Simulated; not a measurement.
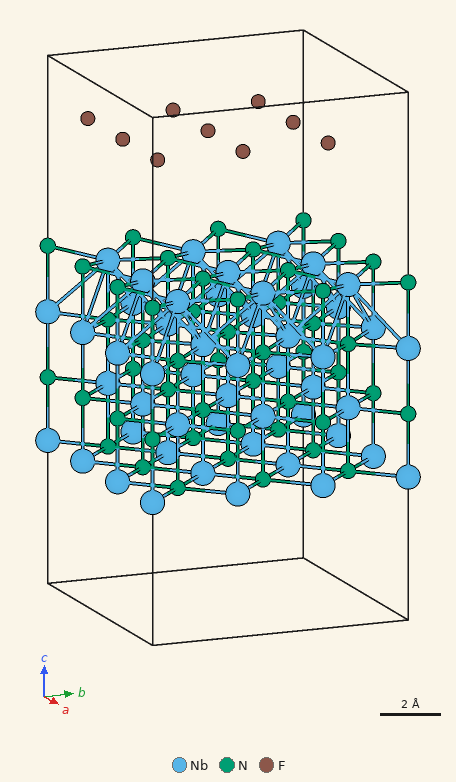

**Figure 1.** The input geometry (ball-and-stick view of the 3 × 3 repeat of the cell, with the vacuum cut short, seen slightly off an axis). An atom can appear more than once, as a periodic image.

## Run report: Nb$_{4}$N$_{4}$F, single-point calculation (part 1 of 3)

System: Nb$_{4}$N$_{4}$F (slab, 9 atoms in the cell).
Method: DFT PBEsol, scalar-relativistic, plane waves, PAW, no spin polarisation.

The structure derives from an entry of the Crystallography Open Database. It belongs to a series of runs on one base structure; here: F lifted by +3.00 A from its best place. Figures and captions count atoms from 1; the log counts them from 0 in places.

**Input file**
```yaml
crystal:
  lattice:
    - [3.0974787948, 0.0, 0.0]
    - [0.0, 3.0974787948, 0.0]
    - [0.0, 0.0, 25.5707447811]
  atoms:
    - { symbol: Nb, position: [0.0, 0.0, 0.3324111234] }
    - { symbol: "N", position: [0.5, 0.5, 0.3324111234] }
    - { symbol: Nb, position: [0.5, 0.5, 0.4180655805] }
    - { symbol: "N", position: [0.0, 0.0, 0.4180655805] }
    - { symbol: Nb, position: [0.0, 0.0, 0.5068370839] }
    - { symbol: "N", position: [0.5, 0.5, 0.5045062838] }
    - { symbol: Nb, position: [0.5, 0.5, 0.5849961899] }
    - { symbol: "N", position: [0.0, 0.0, 0.5962768141] }
    - { symbol: F, position: [0.3333333333, 0.3333333333, 0.7743067809] }
basis:
  ecutwfc: 420
kpoints:
  mp_grid: { grid: [9, 9, 1] }
hamiltonian:
  xc: pbesol
scf:
  occupations: { method: gaussian, width: 0.1 }
output:
  forces: true
  stress: true
  eigenvalues: true
  write_density: true
  write_potential: true
  elf: true
  volumetric_format: npy
efield:
  axis: 3
  dipole_correction: true
  ramp_width: 0.04
```

Run on 2 threads of Arm Neoverse N1, 24 GiB of memory available, shared host.

Launch command:
```bash
dft run input.yaml --threads 2 --pin off --max-ram 5120MiB --backend cpu --events-out ev --progress --plain --runs-dir out
```

**Output**
```
Engine: dft, aarch64-unknown-linux-gnu
Pseudopotentials: kind: paw
Pseudopotential: Nb, paw, valence charge 13, recommended cutoff 420 eV (normal), Nb.paw
Pseudopotential: N, paw, valence charge 5, recommended cutoff 420 eV (normal), N.paw
Pseudopotential: F, paw, valence charge 7, recommended cutoff 420 eV (normal), F.paw
Functional definition: PBEsol
  exchange = pbesol_x
  correlation = pbesol_c
Crystal: 9 atoms, lattice volume = 245.335 Å³
Basis set: ecut = 420 eV, 4829 PW (Γ), exchange–correlation on 48×48×360 points (8 copies of the dense FFT grid, shifted against one another)
Bands: 49, of which v1, the nominal top of the filled ones, is band 40 counted from 1 (39 counted from 0)
Symmetry: 2 space group operations
Space group: Cm (ITA 8), of the structure as read, at distance tolerance 6.3e-5 Å
k-points: 25 of 81 (time reversal used)
Non-local potential: Nb, projectors of the file, l = 0: 3, l = 1: 2, l = 2: 2, l = 3: 1
Non-local potential: N, projectors of the file, l = 0: 2, l = 1: 2, l = 2: 1
Non-local potential: F, projectors of the file, l = 0: 2, l = 1: 2, l = 2: 1
PAW form: soft (Blöchl's): semilocal exchange-correlation on the pseudo side does not see the compensation charge
PAW frozen core: Nb, regenerated for the run's functional, and the local potential with it (the file was generated under x = pbe(κ = 0.804, μ = 0.2195149727645171), c = pbe(β = 0.06672455060314922))
PAW frozen core: N, regenerated for the run's functional, and the local potential with it (the file was generated under x = pbe(κ = 0.804, μ = 0.2195149727645171), c = pbe(β = 0.06672455060314922))
PAW frozen core: F, regenerated for the run's functional, and the local potential with it (the file was generated under x = pbe(κ = 0.804, μ = 0.2195149727645171), c = pbe(β = 0.06672455060314922))
PAW one-centre angular grid: Nb, 590 points (default); XC on 64 Gauss nodes
PAW one-centre angular grid: N, 110 points (default); XC on 64 Gauss nodes
PAW one-centre angular grid: F, 110 points (default); XC on 64 Gauss nodes
Initial density: superposition of atomic densities (neutral atoms: chi_scale 0, normalization atom), corrected by the library's trained network
Initial wavefunctions: pseudopotential atomic-orbital guess
Functional: x = pbesol(κ = 0.804, μ = 0.12345679012345678), c = pbesol(β = 0.046)
```

The PBEsol single point behind this (9 atoms in its input) took 87 s of wall time on 2 threads of Arm Neoverse N1. The machine was shared with other jobs. The program was a development build.
